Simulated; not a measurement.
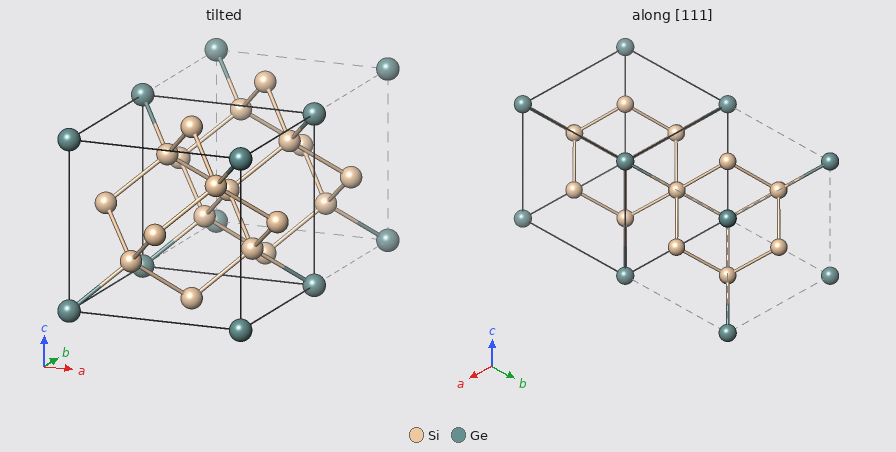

The figure gives a ball-and-stick picture of the atoms, viewed slightly off an axis and along [111]. A block of 1×2×1 cells is shown, with one conventional unit cell in solid outline. Cell: a = 5.605 Å, b = 5.605 Å, c = 5.331 Å, α = 90.00°, β = 90.00°, γ = 90.00°.

The stoichiometry is Si₇Ge. The structure has P-42m (No. 111) symmetry and a primitive tetragonal lattice. The cell comprises 1 formula unit: 7 Si, 1 Ge. The neighbours of Ge are four Si in a tetrahedral arrangement at about 2.4 Å. Si takes three kinds of site: 4n with three Si and one Ge in a tetrahedral arrangement (about 2.4 Å to Si, 2.4 Å to Ge); 2f with four Si in a tetrahedral arrangement at about 2.4 Å; 1d with four Si in a tetrahedral arrangement at about 2.4 Å. The bonds build a three-dimensional framework.

It goes back to a structure listed in the Materials Project. The cell was then strained or its atoms displaced on purpose. The program was used for an electronic-structure calculation on it.

The r2SCAN single point behind this (8 atoms in its input) took 18 s on 2 threads of Arm Neoverse V2, with a peak memory of 0.74 GiB. The host was shared, so the time is rough. The program was a development build.
